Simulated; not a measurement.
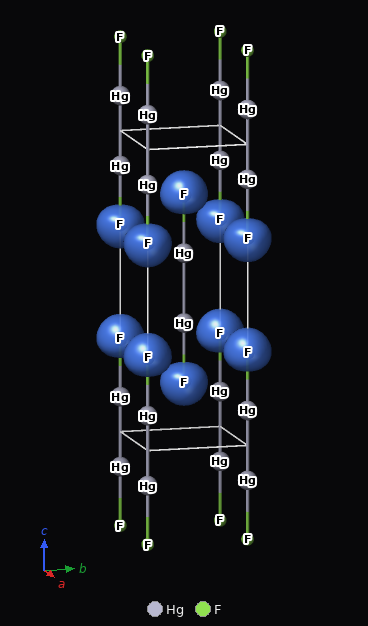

Figure 1: HgF. Isosurface of the ELF at 0.65 (blue), seen at an oblique angle. Core shells and regions of very low density are left out. Sticks mark near contacts.

Space group I4/mmm.

These are results of an electronic-structure code, DFT, PBEsol, PAW with the program's default frozen-core files, scalar-relativistic; relaxation of cell and atoms, not measurements.

In a PAW calculation such maps are meaningful between the atoms, not at the nuclei.

```
CELL_PARAMETERS angstrom
3.67427 0.00000 0.00000
0.00000 3.67427 0.00000
0.00000 0.00000 10.88764
ATOMIC_POSITIONS crystal
Hg 0.00000 0.00000 0.11606
Hg 0.50000 0.50000 0.61606
Hg 0.00000 0.00000 0.88394
Hg 0.50000 0.50000 0.38394
F 0.00000 0.00000 0.31192
F 0.50000 0.50000 0.81192
F 0.00000 0.00000 0.68808
F 0.50000 0.50000 0.18808
```

Describe the localisation domains.

Answer. At this value the surface marks out four regions wrapped around F (the valence shell of each), counted in one cell of 8 atoms. Regions shared between cells count once.

Values along the shortest contacts:
Hg–F (2.13 Å): the ELF peaks at about 0.80 in the valence shell of F, 0.6 Å from its nucleus, and drops to about 0.15 between the two atoms: no localised pair shows between them. Hg–Hg (2.53 Å): the ELF is about 0.35 at the midpoint.

Run time: the PBEsol relaxation behind this (4 atoms in its input) needed 58 s of wall time on 2 threads of Arm Neoverse V2, with a peak memory of 0.62 GiB. The command was `dft run input.yaml --threads 2 --pin off --max-ram 6144MiB --backend cpu --events-out ev --progress --plain --runs-dir out`. The host was shared with other jobs. The program was a development build.
